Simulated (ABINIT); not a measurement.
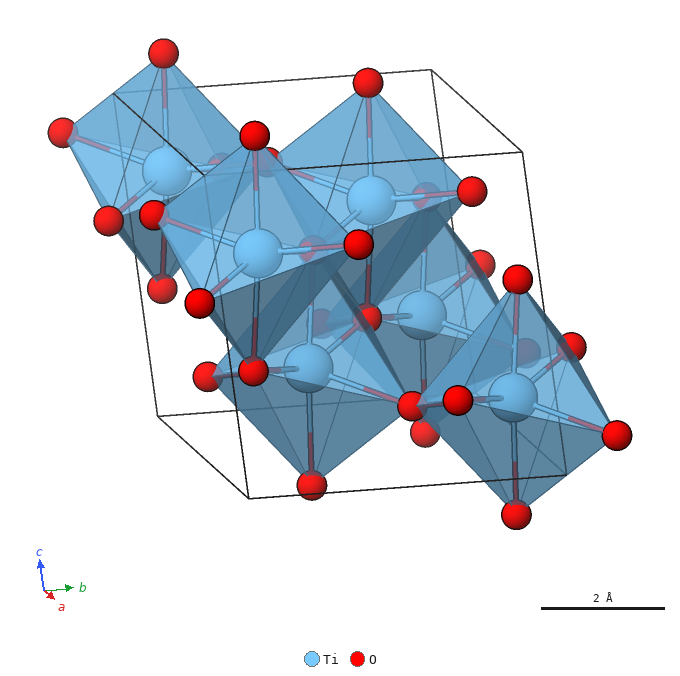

*The structure as given in the input (polyhedral view of the cell 2 times as large as that of the calculation, set on its symmetry axes, seen slightly off an axis; polyhedra are completed across the faces of the cell).*

**Single-point calculation, with input and output: TiO₂**

System: TiO₂ (C2/c, 6 atoms in the cell).
Method: Kohn-Sham DFT of a periodic cell, PBE, JTH PAW PBE v2.0, no spin polarisation (ABINIT 10.8.3).

The structure derives from a Materials Project entry.

Log:
```
.Version 10.8.3 of ABINIT
 Symmetries : space group C2/c (# 15); Bravais mC (1-face-center monocl.)
================================================================================
 Values of the parameters that define the memory need of the present run
     intxc =       0    ionmov =       0      iscf =      17    lmnmax =      18
     lnmax =       6     mgfft =      48  mpssoang =       3    mqgrid =    3001
     natom =       6  nloc_mem =       2    nspden =       1   nspinor =       1
    nsppol =       1      nsym =       4    n1xccc =       1    ntypat =       2
    occopt =       3   xclevel =       2
       mpw =        2512          nfft =       49152          nkpt =         114
 PAW method is used; the additional fine FFT grid is defined by:
   mgfftf=        64    nfftf =    129600
================================================================================
================================================================================

--------------------------------------------------------------------------------
------------- Echo of variables that govern the present computation ------------
--------------------------------------------------------------------------------
 -outvars: echo values of preprocessed input variables --------
            acell      7.2326416279E+00  7.2326416279E+00  1.0340655271E+01 Bohr
              amu      4.78800000E+01  1.59994000E+01
          chkprim           0
      chksymtnons           0
             ecut      2.30000000E+01 Hartree
                       outvar_i_n : Printing only first  50 k-points.
              ixc          11
                       outvar_i_n : Printing only first  50 k-points.
         kptrlatt        8    0    0      0    8    0      0    0    6
          kptrlen      5.78611330E+01
            natom           6
            nband          29
            ngfft          32      32      48
          ngfftdg          45      45      64
             nkpt         114
            nstep         100
             nsym           4
           ntypat           2
                       prtocc : prtvol=0, do not print more k-points.
           occopt           3
        pawecutdg      4.50000000E+01 Hartree
         pawxcdev           0
           prtden           0
        prtebands           0
           prteig           0
            prtwf           0
            rprim      7.0702564990E-01 -7.0718790320E-01  0.0000000000E+00
                       7.0702564990E-01  7.0718790320E-01  0.0000000000E+00
                      -4.8127050010E-01  0.0000000000E+00  8.7657213380E-01
          spgroup          15
           tolsym      1.00000000E-06
           tolvrs      1.00000000E-09
           tsmear      1.83746611E-03 Hartree
            typat      1  1  2  2  2  2
           useylm           1
                       outvars : Printing only first  50 k-points.
           xangst      7.3088575020E-01 -1.9806759959E+00  3.5974777502E+00
                       2.0476512501E+00  1.9806759959E+00  1.1991592501E+00
                       6.9627726211E-01  6.5627181124E-01  8.0175307795E-01
                       2.0822597382E+00 -6.5627181124E-01  3.9948839223E+00
                       3.3990252381E+00  6.5627181124E-01  1.5965654222E+00
                      -6.2048823776E-01 -6.5627181124E-01  3.2000715780E+00
            xcart      1.3811738972E+00 -3.7429351765E+00  6.7982476918E+00
                       3.8695000640E+00  3.7429351765E+00  2.2660825639E+00
                       1.3157733331E+00  1.2401739874E+00  1.5150937379E+00
                       3.9349006281E+00 -1.2401739874E+00  7.5492365179E+00
                       6.4232267950E+00  1.2401739874E+00  3.0170713900E+00
                      -1.1725528337E+00 -1.2401739874E+00  6.0472588658E+00
             xred      8.6589000000E-01  1.3411000000E-01  7.5000000000E-01
                       1.3411000000E-01  8.6589000000E-01  2.5000000000E-01
                       8.8755000000E-02  3.3122100000E-01  1.6714900000E-01
                       9.1124500000E-01  6.6877900000E-01  8.3285100000E-01
                       6.6877900000E-01  9.1124500000E-01  3.3285100000E-01
                       3.3122100000E-01  8.8755000000E-02  6.6714900000E-01
            znucl       22.00000    8.00000

================================================================================

 chkinp: Checking input parameters for consistency.

================================================================================
== DATASET  1 ==================================================================

--- !DatasetInfo
iteration_state: {dtset: 1, }
dimensions: {natom: 6, nkpt: 114, mband: 29, nsppol: 1, nspinor: 1, nspden: 1, mpw: 2512, }
cutoff_energies: {ecut:  23.0, pawecutdg:  45.0, }
electrons: {nelect:   4.80000000E+01, charge:   0.00000000E+00, occopt:   3.00000000E+00, tsmear:   1.83746611E-03, }
meta: {optdriver: 0, ionmov: 0, optcell: 0, iscf: 17, paral_kgb: 0, }
...

 Exchange-correlation functional for the present dataset will be:
  GGA: Perdew-Burke-Ernzerhof functional - ixc=11
  J.P.Perdew, K.Burke, M.Ernzerhof, PRL 77, 3865 (1996)

 Real(R)+Recip(G) space primitive vectors, cartesian coordinates (Bohr,Bohr^-1):
 R(1)=  5.1136631 -5.1148367  0.0000000  G(1)=  0.0977773 -0.0977548  0.0536833
 R(2)=  5.1136631  5.1148367  0.0000000  G(2)=  0.0977773  0.0977548  0.0536833
 R(3)= -4.9766523  0.0000000  9.0643303  G(3)=  0.0000000  0.0000000  0.1103225
 Unit cell volume ucvol=  4.7416512E+02 bohr^3
 Angles (23,13,12)=  1.09893361E+02  1.09893361E+02  9.00131471E+01 degrees

 Coarse grid specifications (used for wave-functions):

 getcut: wavevector=  0.0000  0.0000  0.0000  ngfft=  32  32  48
         ecut(hartree)=     23.000   => boxcut(ratio)=   2.04950

 Fine grid specifications (used for densities):

 getcut: wavevector=  0.0000  0.0000  0.0000  ngfft=  45  45  64
         ecut(hartree)=     45.000   => boxcut(ratio)=   2.01469

--- Pseudopotential description ------------------------------------------------
- pspini: atom type   1  psp file is ./Ti.GGA_PBE-JTH.xml
 Pseudopotential format is: paw10
 basis_size (lnmax)=  6 (lmn_size= 18), orbitals=   0   0   1   1   2   2
 Spheres core radius: rc_sph= 2.30802695
 Shapefunction is BESSEL type: shapef(r,l)=aa(1,l)*jl(q(1,l)*r)+aa(2,l)*jl(q(2,l)*r)
 Radius for shape functions =  2.01037111
 Compensation charge density is not taken into account in XC energy/potential

- pspini: atom type   2  psp file is ./O.GGA_PBE-JTH.xml
 Pseudopotential format is: paw10
 basis_size (lnmax)=  4 (lmn_size=  8), orbitals=   0   0   1   1
 Spheres core radius: rc_sph= 1.41465230
 Shapefunction is SIN type: shapef(r)=[sin(pi*r/rshp)/(pi*r/rshp)]**2
 Radius for shape functions =  1.20231231
 Compensation charge density is not taken into account in XC energy/potential

   3.32921600E+03                                ecore*ucvol(ha*bohr**3)
--------------------------------------------------------------------------------

================================================================================

--- !BeginCycle
iteration_state: {dtset: 1, }
solver: {iscf: 17, nstep: 100, nline: 4, wfoptalg: 10, }
tolerances: {tolvrs: 1.00E-09, }
...

     iter   Etot(hartree)      deltaE(h)  residm     nres2
 ETOT  1  -180.21059780821    -1.802E+02 4.081E+00 5.266E+01
 ETOT  2  -182.28550498593    -2.075E+00 7.937E-02 1.355E+01
 ETOT  3  -182.27952471094     5.980E-03 5.792E-02 2.294E+01
 ETOT  4  -182.35887978990    -7.936E-02 4.732E-02 4.706E+01
 ETOT  5  -182.25723335739     1.016E-01 3.067E-02 8.595E-01
 ETOT  6  -182.26204649736    -4.813E-03 3.953E-02 1.421E-01
 ETOT  7  -182.26237313444    -3.266E-04 1.021E-03 2.401E-01
 ETOT  8  -182.26212776731     2.454E-04 6.661E-03 1.453E-01
 ETOT  9  -182.26194786445     1.799E-04 4.613E-03 3.076E-03
 ETOT 10  -182.26196355276    -1.569E-05 1.809E-03 1.726E-03
 ETOT 11  -182.26196121725     2.336E-06 1.299E-03 1.870E-05
 ETOT 12  -182.26196145813    -2.409E-07 8.223E-03 2.578E-06
 ETOT 13  -182.26196147094    -1.280E-08 1.512E-03 2.109E-06
 ETOT 14  -182.26196146936     1.573E-09 1.473E-03 9.976E-08
 ETOT 15  -182.26196146937    -3.610E-12 4.470E-04 3.234E-09
 ETOT 16  -182.26196146937    -4.093E-12 2.571E-04 3.799E-10

 At SCF step   16       nres2   =  3.80E-10 < tolvrs=  1.00E-09 =>converged.

 Cartesian components of stress tensor (hartree/bohr^3)
  sigma(1 1)=  5.55540840E-05  sigma(3 2)=  0.00000000E+00
  sigma(2 2)=  5.66783607E-05  sigma(3 1)=  8.42888835E-06
  sigma(3 3)=  3.38300614E-05  sigma(2 1)=  0.00000000E+00

--- !ResultsGS
iteration_state: {dtset: 1, }
comment   : Summary of ground state results
lattice_vectors:
- [  5.1136631,  -5.1148367,   0.0000000, ]
- [  5.1136631,   5.1148367,   0.0000000, ]
- [ -4.9766523,   0.0000000,   9.0643303, ]
lattice_lengths: [   7.23264,    7.23264,   10.34066, ]
lattice_angles: [109.893, 109.893,  90.013, ] # degrees, (23, 13, 12)
lattice_volume:   4.7416512E+02
convergence: {deltae: -4.093E-12, res2:  3.799E-10, residm:  2.571E-04, diffor: null, }
etotal    :  -1.82261961E+02
entropy   :   0.00000000E+00
fermie    :   1.52186709E-01
cartesian_stress_tensor: # hartree/bohr^3
- [  5.55540840E-05,   0.00000000E+00,   8.42888835E-06, ]
- [  0.00000000E+00,   5.66783607E-05,   0.00000000E+00, ]
- [  8.42888835E-06,   0.00000000E+00,   3.38300614E-05, ]
pressure_GPa:  -1.4324E+00
xred      :
- [  8.6589E-01,   1.3411E-01,   7.5000E-01, Ti]
- [  1.3411E-01,   8.6589E-01,   2.5000E-01, Ti]
- [  8.8755E-02,   3.3122E-01,   1.6715E-01,  O]
- [  9.1125E-01,   6.6878E-01,   8.3285E-01,  O]
- [  6.6878E-01,   9.1125E-01,   3.3285E-01,  O]
- [  3.3122E-01,   8.8755E-02,   6.6715E-01,  O]
cartesian_forces: # hartree/bohr
- [ -1.47555033E-21,  -1.16267834E-03,   3.41195476E-21, ]
- [  1.95455865E-20,   1.16267834E-03,  -3.41195476E-21, ]
- [  1.18357551E-04,   6.26251410E-04,  -2.33596790E-03, ]
- [ -1.18357551E-04,  -6.26251410E-04,   2.33596790E-03, ]
- [ -1.18357551E-04,   6.26251410E-04,   2.33596790E-03, ]
- [  1.18357551E-04,  -6.26251410E-04,  -2.33596790E-03, ]
force_length_stats: {min:   1.16267834E-03, max:   2.42135197E-03, mean:   2.00179409E-03, }
...

 Integrated electronic density in atomic spheres:
 ------------------------------------------------
 Atom  Sphere_radius  Integrated_density
    1        2.30803         10.31576534
    2        2.30803         10.31576534
    3        1.41465          4.59417713
    4        1.41465          4.59417713
    5        1.41465          4.59417713
    6        1.41465          4.59417713

================================================================================

 ----iterations are completed or convergence reached----

 Mean square residual over all n,k,spin=   11.662E-07; max=  25.708E-05
 reduced coordinates (array xred) for    6 atoms
       0.865890000000      0.134110000000      0.750000000000
       0.134110000000      0.865890000000      0.250000000000
       0.088755000000      0.331221000000      0.167149000000
       0.911245000000      0.668779000000      0.832851000000
       0.668779000000      0.911245000000      0.332851000000
       0.331221000000      0.088755000000      0.667149000000
 rms dE/dt=  1.0855E-02; max dE/dt=  2.1763E-02; dE/dt below (all hartree)
    1      -0.005946909790      0.005946909790      0.000000000000
    2       0.005946909790     -0.005946909790      0.000000000000
    3       0.002597933031     -0.003808414320      0.021763008862
    4      -0.002597933031      0.003808414320     -0.021763008862
    5       0.003808414320     -0.002597933031     -0.021763008862
    6      -0.003808414320      0.002597933031      0.021763008862

 cartesian coordinates (angstrom) at end:
    1      0.73088575020396    -1.98067599593509     3.59747775015346
    2      2.04765125008314     1.98067599593509     1.19915925005115
    3      0.69627726211494     0.65627181124163     0.80175307794720
    4      2.08225973817216    -0.65627181124163     3.99488392225741
    5      3.39902523805135     0.65627181124163     1.59656542215510
    6     -0.62048823776425    -0.65627181124163     3.20007157804951

 cartesian forces (hartree/bohr) at end:
    1     -0.00000000000000    -0.00116267833696     0.00000000000000
    2      0.00000000000000     0.00116267833696    -0.00000000000000
    3      0.00011835755064     0.00062625141012    -0.00233596789651
    4     -0.00011835755064    -0.00062625141012     0.00233596789651
    5     -0.00011835755064     0.00062625141012     0.00233596789651
    6      0.00011835755064    -0.00062625141012    -0.00233596789651
 frms,max,avg= 1.2054373E-03 2.3359679E-03   0.000E+00  0.000E+00  0.000E+00 h/b

 cartesian forces (eV/Angstrom) at end:
    1     -0.00000000000000    -0.05978732393684     0.00000000000000
    2      0.00000000000000     0.05978732393684    -0.00000000000000
    3      0.00608618995946     0.03220314229026    -0.12012029887853
    4     -0.00608618995946    -0.03220314229026     0.12012029887853
    5     -0.00608618995946     0.03220314229026     0.12012029887853
    6      0.00608618995946    -0.03220314229026    -0.12012029887853
 frms,max,avg= 6.1986078E-02 1.2012030E-01   0.000E+00  0.000E+00  0.000E+00 e/A
 length scales=  7.232641627869  7.232641627869 10.340655270991 bohr
              =  3.827349121500  3.827349121500  5.472039111500 angstroms
 Fermi (or HOMO) energy (hartree) =   0.15219   Average Vxc (hartree)=  -0.37835
 Eigenvalues (hartree) for nkpt= 114  k points:
 kpt#   1, nband= 29, wtk=  0.00260, kpt=  0.0000  0.0000  0.0000 (reduced coord)
  -1.96235   -1.96040   -1.09626   -1.08833   -1.08831   -1.08609   -1.08600   -1.08326
  -0.53210   -0.49598   -0.49155   -0.47953   -0.02758   -0.02399   -0.02351   -0.00966
   0.03836    0.03906    0.04037    0.08323    0.08451    0.08588    0.09598    0.09619
   0.18806    0.21427    0.25239    0.25285    0.25434
      occupation numbers for kpt#   1
   2.00000    2.00000    2.00000    2.00000    2.00000    2.00000    2.00000    2.00000
   2.00000    2.00000    2.00000    2.00000    2.00000    2.00000    2.00000    2.00000
   2.00000    2.00000    2.00000    2.00000    2.00000    2.00000    2.00000    2.00000
   0.00000    0.00000    0.00000    0.00000    0.00000
 prteigrs : prtvol=0 or 1, do not print more k-points.

--- !EnergyTerms
iteration_state     : {dtset: 1, }
comment             : Components of total free energy in Hartree
kinetic             :  4.56881998964548E+01
hartree             :  4.99057894090749E+01
xc                  : -1.83738450848899E+01
Ewald energy        : -1.20907976934493E+02
psp_core            :  7.02121659357814E+00
local_psp           : -1.49535061165138E+02
PAW spherical_terms :  3.93972852929238E+00
internal            : -1.82261948756121E+02
'-kT*entropy'       : -2.74609480274286E-12
total_energy        : -1.82261948756124E+02
total_energy_eV     : -4.95960028554808E+03
...

--- !EnergyTermsDC
iteration_state     : {dtset: 1, }
comment             : '"Double-counting" decomposition of free energy'
band_energy         : -2.42489554639179E+01
Ewald energy        : -1.20907976934493E+02
psp_core            :  7.02121659357814E+00
xc_dc               : -4.55974312427427E+01
PAW spherical_terms :  1.47118557820807E+00
internal            : -1.82261961469367E+02
'-kT*entropy'       : -2.74609480274286E-12
total_energy_dc     : -1.82261961469370E+02
total_energy_dc_eV  : -4.95960063149314E+03
...

--- !EnergyTermsWithPAWCore
iteration_state     : {dtset: 1, }
comment             : 'Components of total free energy, including PAW core contributions'
Total energy        : -2.00903044406410E+03
Total energy DC     : -2.00903045677735E+03
Total energy (eV)   : -5.46685033933630E+04
Total energy DC (eV): -5.46685037393080E+04
...

 Cartesian components of stress tensor (hartree/bohr^3)
  sigma(1 1)=  5.55540840E-05  sigma(3 2)=  0.00000000E+00
  sigma(2 2)=  5.66783607E-05  sigma(3 1)=  8.42888835E-06
  sigma(3 3)=  3.38300614E-05  sigma(2 1)=  0.00000000E+00

-Cartesian components of stress tensor (GPa)         [Pressure= -1.4324E+00 GPa]
- sigma(1 1)=  1.63445758E+00  sigma(3 2)=  0.00000000E+00
- sigma(2 2)=  1.66753494E+00  sigma(3 1)=  2.47986457E-01
- sigma(3 3)=  9.95314768E-01  sigma(2 1)=  0.00000000E+00

== END DATASET(S) ==============================================================
================================================================================

 -outvars: echo values of variables after computation  --------
            acell      7.2326416279E+00  7.2326416279E+00  1.0340655271E+01 Bohr
           etotal     -1.8226196147E+02
            fcart     -1.4755503308E-21 -1.1626783370E-03  3.4119547576E-21
                       1.9545586539E-20  1.1626783370E-03 -3.4119547576E-21
                       1.1835755064E-04  6.2625141012E-04 -2.3359678965E-03
                      -1.1835755064E-04 -6.2625141012E-04  2.3359678965E-03
                      -1.1835755064E-04  6.2625141012E-04  2.3359678965E-03
                       1.1835755064E-04 -6.2625141012E-04 -2.3359678965E-03
            rprim      7.0702564990E-01 -7.0718790320E-01  0.0000000000E+00
                       7.0702564990E-01  7.0718790320E-01  0.0000000000E+00
                      -4.8127050010E-01  0.0000000000E+00  8.7657213380E-01
           strten      5.5554084031E-05  5.6678360692E-05  3.3830061359E-05
                       0.0000000000E+00  8.4288883480E-06  0.0000000000E+00
           xangst      7.3088575020E-01 -1.9806759959E+00  3.5974777502E+00
                       2.0476512501E+00  1.9806759959E+00  1.1991592501E+00
                       6.9627726211E-01  6.5627181124E-01  8.0175307795E-01
                       2.0822597382E+00 -6.5627181124E-01  3.9948839223E+00
                       3.3990252381E+00  6.5627181124E-01  1.5965654222E+00
                      -6.2048823776E-01 -6.5627181124E-01  3.2000715780E+00
             xred      8.6589000000E-01  1.3411000000E-01  7.5000000000E-01
                       1.3411000000E-01  8.6589000000E-01  2.5000000000E-01
                       8.8755000000E-02  3.3122100000E-01  1.6714900000E-01
                       9.1124500000E-01  6.6877900000E-01  8.3285100000E-01
                       6.6877900000E-01  9.1124500000E-01  3.3285100000E-01
                       3.3122100000E-01  8.8755000000E-02  6.6714900000E-01
 Calculation completed.
```

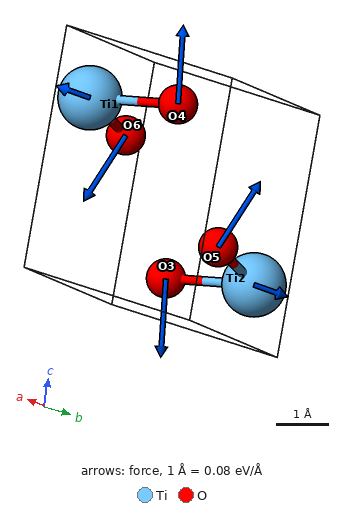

*Forces on the atoms as blue arrows (ball-and-stick view of the cell of the calculation, seen at an oblique angle; atoms are numbered from 1 in the order of the input).*

The largest act on all 4 O atoms (0.12 eV/Å); Ti1, Ti2 (0.06 eV/Å). The geometry is not a stationary point of this energy.

This output came from the following input.

The input:
```
# Pseudopotentials
pp_dirpath "./"
pseudos "Ti.GGA_PBE-JTH.xml, O.GGA_PBE-JTH.xml"

# Structure
acell 3.8273491215 3.8273491215 5.4720391115 Angstrom
rprim
     0.7070256499    -0.7071879032     0.0000000000
     0.7070256499     0.7071879032     0.0000000000
    -0.4812705001     0.0000000000     0.8765721338
ntypat 2
znucl 22 8
natom 6
typat 1 1 2 2 2 2
xred
     0.8658900000     0.1341100000     0.7500000000
     0.1341100000     0.8658900000     0.2500000000
     0.0887550000     0.3312210000     0.1671490000
     0.9112450000     0.6687790000     0.8328510000
     0.6687790000     0.9112450000     0.3328510000
     0.3312210000     0.0887550000     0.6671490000
chkprim 0
chksymtnons 0
tolsym 1.0e-6

# Plane-wave basis
ecut 23.0
pawecutdg 45.0
pawxcdev 0

# k points
kptopt 1
ngkpt 8 8 6
nshiftk 1
shiftk 0.0 0.0 0.0

# Exchange and correlation
ixc 11

# Bands and occupations
nband 29
occopt 3
tsmear 0.05 eV

# SCF cycle
nstep 100
tolvrs 1.0e-9

# Output
iomode 3
prtwf 0
prtden 0
prteig 0
prtebands 0
```

Launched with:
```bash
abinit run.abi > log 2>&1
```

Key numbers:

| quantity | value |
| --- | --- |
| outcome | converged |
| space group (tolerance 0.01 Å) | C2/c (15) |
| electrons treated | 48 |
| free energy | −4959.6006 eV |
| Fermi energy | 4.141 eV |
| gap on the k-point mesh | 2.07 eV |
| pressure | −1.43 GPa |
| largest force (length of the vector) | 0.125 eV/Å |
| hardware | 1 thread of Arm Neoverse V2, 24 GiB of memory available, shared host |
| wall time | 7 min |
| peak memory | 0.33 GiB |
